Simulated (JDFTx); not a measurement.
**Geometry relaxation of NiO (part 1 of 2)**

System: NiO (Fm-3m, 2 atoms in the cell).
Method: Kohn-Sham DFT of a periodic cell, PBEsol, PseudoDojo-SR-PBEsol-0.4.1-standard, spin-polarised (JDFTx 1.7.0 (patched build)).

The structure derives from an entry of the Crystallography Open Database.

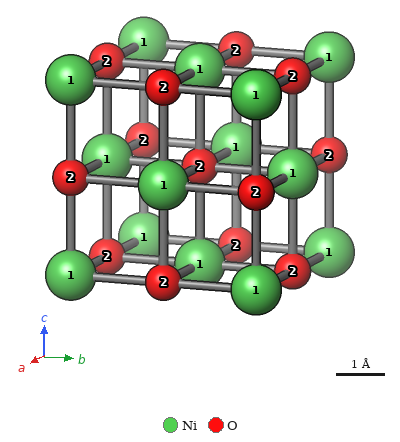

Fig. 1: The structure as given in the input (ball-and-stick view of the cell 4 times as large as that of the calculation, set on its symmetry axes, seen slightly off an axis; atoms are numbered from 1 in the order of the input). Near neighbours in the crystal (not all of them lie inside the picture): Ni has 6 O at 2.09 Å; O has 6 Ni at 2.09 Å.

Input
```
lattice \
    0.0000000000     3.9417828252     3.9417828252 \
    3.9417828252     0.0000000000     3.9417828252 \
    3.9417828252     3.9417828252     0.0000000000
coords-type Cartesian
ion Ni     0.0000000000     0.0000000000     0.0000000000 1
ion O      3.9417828252     3.9417828252     3.9417828252 1

ion-species pseudo/Ni.upf
ion-species pseudo/O.upf
elec-cutoff 49 392
elec-ex-corr gga-PBEsol
kpoint-folding 4 4 4
elec-smearing Fermi 0.0018374661
elec-n-bands 19
spintype z-spin
initial-magnetic-moments Ni 1
elec-initial-magnetization 1 no
electronic-SCF nIterations 100 energyDiffThreshold 1e-10
electronic-minimize nIterations 30 energyDiffThreshold 1e-7
forces-output-coords Cartesian
lattice-minimize nIterations 30 energyDiffThreshold 1e-7

dump-name run.$VAR
dump End Ecomponents EigStats BandEigs Kpoints Forces Stress
```

Command:
```bash
jdftx -c 1 -i NiO.in -o NiO.out
```

The program's output
```
*************** JDFTx 1.7.0 (patched build) ***************

Input parsed successfully to the following command list (including defaults):
[... the input with its defaults ...]

---------- Setting up symmetries ----------

Found 48 point-group symmetries of the bravais lattice
Found 48 space-group symmetries with basis
Applied RMS atom displacement 7.10616e-17 bohrs to make symmetries exact.

---------- Initializing the Grid ----------
R =
[            0      3.94178      3.94178  ]
[      3.94178            0      3.94178  ]
[      3.94178      3.94178            0  ]
unit cell volume = 122.492
G =
[  -0.796998   0.796998   0.796998  ]
[   0.796998  -0.796998   0.796998  ]
[   0.796998   0.796998  -0.796998  ]
Minimum fftbox size, Smin = [  52  52  52  ]
Chosen fftbox size, S = [  54  54  54  ]

---------- Initializing tighter grid for wavefunction operations ----------
R =
[            0      3.94178      3.94178  ]
[      3.94178            0      3.94178  ]
[      3.94178      3.94178            0  ]
unit cell volume = 122.492
G =
[  -0.796998   0.796998   0.796998  ]
[   0.796998  -0.796998   0.796998  ]
[   0.796998   0.796998  -0.796998  ]
Minimum fftbox size, Smin = [  36  36  36  ]
Chosen fftbox size, S = [  36  36  36  ]

---------- Exchange Correlation functional ----------
Initalized PBEsol GGA exchange.
Initalized PBEsol GGA correlation.

---------- Setting up pseudopotentials ----------
Width of ionic core gaussian charges (only for fluid interactions / plotting) set to 0

Reading pseudopotential file 'pseudo/Ni.upf':
  'Ni' pseudopotential, 'PBESOL' functional
  Generated using ONCVPSP code by D. R. Hamann
  18 valence electrons, 4 orbitals, 6 projectors, 1001 radial grid points, with lMax = 2
    3S    l: 0   occupation:  2.0   eigenvalue: -4.070998
    3P    l: 1   occupation:  6.0   eigenvalue: -2.618562
    3D    l: 2   occupation:  8.0   eigenvalue: -0.327098
    4S    l: 0   occupation:  2.0   eigenvalue: -0.208097
  Core radius for overlap checks: 1.60 bohrs.

Reading pseudopotential file 'pseudo/O.upf':
  'O' pseudopotential, 'PBESOL' functional
  Generated using ONCVPSP code by D. R. Hamann
  6 valence electrons, 2 orbitals, 5 projectors, 936 radial grid points, with lMax = 2
    2S    l: 0   occupation:  2.0   eigenvalue: -0.874950
    2P    l: 1   occupation:  4.0   eigenvalue: -0.329796
  Core radius for overlap checks: 1.39 bohrs.

Initialized 2 species with 2 total atoms.

Folded 1 k-points by 4x4x4 to 64 k-points.

---------- Setting up k-points, bands, fillings ----------
Reduced to 8 k-points under symmetry.
Computing the number of bands and number of electrons
Calculating initial fillings.
nElectrons:  24.000000   nBands: 19   nStates: 16

----- Setting up reduced wavefunction bases (one per k-point) -----
average nbasis = 2006.578 , ideal nbasis = 2006.763

---------- Setting up ewald sum ----------
Optimum gaussian width for ewald sums = 1.790290 bohr.
Real space sum over 1331 unit cells with max indices [  5  5  5  ]
Reciprocal space sum over 2197 terms with max indices [  6  6  6  ]

---------- Allocating electronic variables ----------
Initializing wave functions:  linear combination of atomic orbitals
Note: number of bands (19) exceeds available atomic orbitals (14)
Ni (M=1) pseudo-atom majority spin occupations:   s ( 1 0.5 )  p ( 3 )  d ( 5 )
Ni (M=1) pseudo-atom minority spin occupations:   s ( 1 0 )  p ( 3 )  d ( 4.5 )
O pseudo-atom occupations:   s ( 2 )  p ( 4 )
	FillingsUpdate:  mu: +1.176822130  nElectrons: 24.000000  magneticMoment: [ Abs: 0.24380  Tot: -0.23401 ]
LCAOMinimize: Iter:   0  F: -172.5744438466164752  |grad|_K:  5.209e-02  alpha:  1.000e+00
	FillingsUpdate:  mu: +1.142938234  nElectrons: 24.000000  magneticMoment: [ Abs: 0.03851  Tot: +0.03773 ]
LCAOMinimize: Iter:   1  F: -177.3706118828458216  |grad|_K:  3.456e-02  alpha:  2.936e-01  linmin: -1.989e-01  cgtest:  6.788e-01
LCAOMinimize: Encountered beta<0, resetting CG.
[... 34 lines of inner loops ...]
LCAOMinimize: Iter:  13  F: -179.9987661779052530  |grad|_K:  7.142e-06  alpha:  3.760e-01  linmin:  5.864e-05  cgtest:  7.088e-02
	FillingsUpdate:  mu: +0.557608145  nElectrons: 24.000000  magneticMoment: [ Abs: 1.37729  Tot: +1.37660 ]
LCAOMinimize: Iter:  14  F: -179.9987662547450782  |grad|_K:  3.340e-06  alpha:  5.191e-01  linmin: -4.325e-03  cgtest:  2.347e-02
LCAOMinimize: Converged (|Delta F|<1.000000e-06 for 2 iters).

--------- Lattice Minimization ---------

-------- Electronic minimization -----------
Will mix electronic density at each iteration.
	FillingsUpdate:  mu: +0.557608145  nElectrons: 24.000000  magneticMoment: [ Abs: 1.37729  Tot: +1.37660 ]
	FillingsUpdate:  mu: +0.555533831  nElectrons: 24.000000  magneticMoment: [ Abs: 1.37729  Tot: +1.37660 ]
SCF: Cycle:  0   F: -180.020078773498000   dF: -2.131e-02   |Residual|: 9.847e-02   |deigs|: 6.461e-02
	FillingsUpdate:  mu: +0.532097594  nElectrons: 24.000000  magneticMoment: [ Abs: 1.37919  Tot: +1.37587 ]
SCF: Cycle:  1   F: -180.023905714593724   dF: -3.827e-03   |Residual|: 3.253e-02   |deigs|: 2.265e-02
	FillingsUpdate:  mu: +0.537908628  nElectrons: 24.000000  magneticMoment: [ Abs: 1.37729  Tot: +1.37522 ]
SCF: Cycle:  2   F: -180.024739454169350   dF: -8.337e-04   |Residual|: 2.124e-02   |deigs|: 6.081e-03
	FillingsUpdate:  mu: +0.536084515  nElectrons: 24.000000  magneticMoment: [ Abs: 1.38008  Tot: +1.37639 ]
SCF: Cycle:  3   F: -180.025107610076901   dF: -3.682e-04   |Residual|: 4.813e-03   |deigs|: 2.287e-03
	FillingsUpdate:  mu: +0.536626892  nElectrons: 24.000000  magneticMoment: [ Abs: 1.38015  Tot: +1.37568 ]
SCF: Cycle:  4   F: -180.025109900032732   dF: -2.290e-06   |Residual|: 1.441e-03   |deigs|: 4.646e-04
	FillingsUpdate:  mu: +0.536705156  nElectrons: 24.000000  magneticMoment: [ Abs: 1.38016  Tot: +1.37596 ]
SCF: Cycle:  5   F: -180.025110183581091   dF: -2.835e-07   |Residual|: 5.636e-04   |deigs|: 9.263e-05
	FillingsUpdate:  mu: +0.536694072  nElectrons: 24.000000  magneticMoment: [ Abs: 1.38010  Tot: +1.37608 ]
SCF: Cycle:  6   F: -180.025110212265275   dF: -2.868e-08   |Residual|: 1.688e-04   |deigs|: 5.724e-05
	FillingsUpdate:  mu: +0.536703038  nElectrons: 24.000000  magneticMoment: [ Abs: 1.38008  Tot: +1.37600 ]
SCF: Cycle:  7   F: -180.025110220488131   dF: -8.223e-09   |Residual|: 5.216e-05   |deigs|: 4.403e-05
	FillingsUpdate:  mu: +0.536712805  nElectrons: 24.000000  magneticMoment: [ Abs: 1.38009  Tot: +1.37600 ]
SCF: Cycle:  8   F: -180.025110223237618   dF: -2.749e-09   |Residual|: 2.009e-05   |deigs|: 3.155e-05
	FillingsUpdate:  mu: +0.536715537  nElectrons: 24.000000  magneticMoment: [ Abs: 1.38010  Tot: +1.37601 ]
SCF: Cycle:  9   F: -180.025110223777801   dF: -5.402e-10   |Residual|: 5.932e-06   |deigs|: 2.201e-05
	FillingsUpdate:  mu: +0.536715496  nElectrons: 24.000000  magneticMoment: [ Abs: 1.38010  Tot: +1.37601 ]
SCF: Cycle: 10   F: -180.025110223925736   dF: -1.479e-10   |Residual|: 1.581e-06   |deigs|: 1.873e-05
	FillingsUpdate:  mu: +0.536715603  nElectrons: 24.000000  magneticMoment: [ Abs: 1.38010  Tot: +1.37601 ]
SCF: Cycle: 11   F: -180.025110223964930   dF: -3.919e-11   |Residual|: 1.458e-06   |deigs|: 1.825e-05
	FillingsUpdate:  mu: +0.536715755  nElectrons: 24.000000  magneticMoment: [ Abs: 1.38010  Tot: +1.37601 ]
SCF: Cycle: 12   F: -180.025110223975076   dF: -1.015e-11   |Residual|: 1.191e-06   |deigs|: 9.819e-05
SCF: Converged (|Delta E|<1.000000e-10 for 2 iters).

Setting wave functions to eigenvectors of Hamiltonian
# Lattice vectors:
R =
[            0      3.94178      3.94178  ]
[      3.94178            0      3.94178  ]
[      3.94178      3.94178            0  ]
unit cell volume = 122.492

# Strain tensor in Cartesian coordinates:
[            0            0            0  ]
[            0            0            0  ]
[            0            0            0  ]

# Stress tensor in Cartesian coordinates [Eh/a0^3]:
[  0.000304153            0            0  ]
[            0  0.000304153            0  ]
[            0            0  0.000304153  ]

# Ionic positions in cartesian coordinates:
ion Ni   0.000000000000000  -0.000000000000000  -0.000000000000000 1
ion O   3.941782825200000   3.941782825200000   3.941782825200000 1

# Forces in Cartesian coordinates:
force Ni  -0.000000000000000  -0.000000000000000   0.000000000000000 1
force O  -0.000000000000000   0.000000000000000   0.000000000000000 1

# Energy components:
   Eewald =     -119.6116537516448659
       EH =       54.1001319388257187
     Eloc =     -154.1110962399251321
      Enl =      -29.3534437105571229
      Exc =      -25.3394299338020765
 Exc_core =        4.0693418506221599
       KE =       90.2214153647187942
-------------------------------------
     Etot =     -180.0247344817625503
       TS =        0.0003757422125366
-------------------------------------
        F =     -180.0251102239750765

LatticeMinimize: Iter:   0  F: -180.025110223975076  |grad|_K:  1.299e-02

#--- Lowdin population analysis ---
# oxidation-state Ni +1.015
# magnetic-moments Ni +1.128
# oxidation-state O -0.900
# magnetic-moments O +0.248

-------- Electronic minimization -----------
Will mix electronic density at each iteration.
	FillingsUpdate:  mu: +0.536715755  nElectrons: 24.000000  magneticMoment: [ Abs: 1.37386  Tot: +1.36978 ]
	FillingsUpdate:  mu: +0.540566799  nElectrons: 24.000000  magneticMoment: [ Abs: 1.38011  Tot: +1.37601 ]
SCF: Cycle:  0   F: -180.025254122304801   dF: +1.276e-05   |Residual|: 3.411e-03   |deigs|: 4.529e-05
	FillingsUpdate:  mu: +0.539891310  nElectrons: 24.000000  magneticMoment: [ Abs: 1.38031  Tot: +1.37607 ]
SCF: Cycle:  1   F: -180.025259924731614   dF: -5.802e-06   |Residual|: 3.148e-03   |deigs|: 7.018e-04
	FillingsUpdate:  mu: +0.540260635  nElectrons: 24.000000  magneticMoment: [ Abs: 1.37997  Tot: +1.37589 ]
SCF: Cycle:  2   F: -180.025270585084087   dF: -1.066e-05   |Residual|: 3.597e-04   |deigs|: 3.836e-04
	FillingsUpdate:  mu: +0.540310319  nElectrons: 24.000000  magneticMoment: [ Abs: 1.37994  Tot: +1.37585 ]
SCF: Cycle:  3   F: -180.025270691728707   dF: -1.066e-07   |Residual|: 7.971e-05   |deigs|: 4.587e-05
	FillingsUpdate:  mu: +0.540298338  nElectrons: 24.000000  magneticMoment: [ Abs: 1.37994  Tot: +1.37586 ]
SCF: Cycle:  4   F: -180.025270702331397   dF: -1.060e-08   |Residual|: 5.296e-05   |deigs|: 9.594e-06
	FillingsUpdate:  mu: +0.540290314  nElectrons: 24.000000  magneticMoment: [ Abs: 1.37994  Tot: +1.37586 ]
SCF: Cycle:  5   F: -180.025270704607408   dF: -2.276e-09   |Residual|: 3.255e-05   |deigs|: 7.274e-06
	FillingsUpdate:  mu: +0.540285166  nElectrons: 24.000000  magneticMoment: [ Abs: 1.37993  Tot: +1.37585 ]
SCF: Cycle:  6   F: -180.025270705194714   dF: -5.873e-10   |Residual|: 1.077e-05   |deigs|: 5.273e-06
	FillingsUpdate:  mu: +0.540287445  nElectrons: 24.000000  magneticMoment: [ Abs: 1.37993  Tot: +1.37585 ]
SCF: Cycle:  7   F: -180.025270705392757   dF: -1.980e-10   |Residual|: 5.802e-06   |deigs|: 3.241e-06
	FillingsUpdate:  mu: +0.540286862  nElectrons: 24.000000  magneticMoment: [ Abs: 1.37993  Tot: +1.37585 ]
SCF: Cycle:  8   F: -180.025270705438857   dF: -4.610e-11   |Residual|: 3.416e-06   |deigs|: 2.662e-06
	FillingsUpdate:  mu: +0.540286214  nElectrons: 24.000000  magneticMoment: [ Abs: 1.37993  Tot: +1.37585 ]
SCF: Cycle:  9   F: -180.025270705453153   dF: -1.430e-11   |Residual|: 5.915e-07   |deigs|: 2.543e-06
SCF: Converged (|Delta E|<1.000000e-10 for 2 iters).

Setting wave functions to eigenvectors of Hamiltonian
# Lattice vectors:
R =
[            0      3.93583      3.93583  ]
[      3.93583            0      3.93583  ]
[      3.93583      3.93583            0  ]
unit cell volume = 121.938

# Strain tensor in Cartesian coordinates:
[  -0.00151053            0            0  ]
[            0  -0.00151053            0  ]
[            0            0  -0.00151053  ]

# Stress tensor in Cartesian coordinates [Eh/a0^3]:
[  0.000274915            0            0  ]
[            0  0.000274915            0  ]
[            0            0  0.000274915  ]

# Ionic positions in cartesian coordinates:
ion Ni   0.000000000000000  -0.000000000000000  -0.000000000000000 1
ion O   3.935828659737003   3.935828659737003   3.935828659737003 1

# Forces in Cartesian coordinates:
force Ni   0.000000000000000  -0.000000000000000  -0.000000000000000 1
force O   0.000000000000000  -0.000000000000000  -0.000000000000000 1

# Energy components:
   Eewald =     -119.7926035945644685
       EH =       53.9932974990849885
     Eloc =     -153.8278325450523880
      Enl =      -29.3548668084554620
      Exc =      -25.3425186662933086
 Exc_core =        4.0693418779026134
       KE =       90.2302856557209054
-------------------------------------
     Etot =     -180.0248965816571456
       TS =        0.0003741237960156
-------------------------------------
        F =     -180.0252707054531527

LatticeMinimize: Iter:   1  F: -180.025270705453153  |grad|_K:  1.169e-02  alpha:  1.000e+00  linmin: -1.000e+00

#--- Lowdin population analysis ---
# oxidation-state Ni +1.015
# magnetic-moments Ni +1.127
# oxidation-state O -0.900
# magnetic-moments O +0.249
```
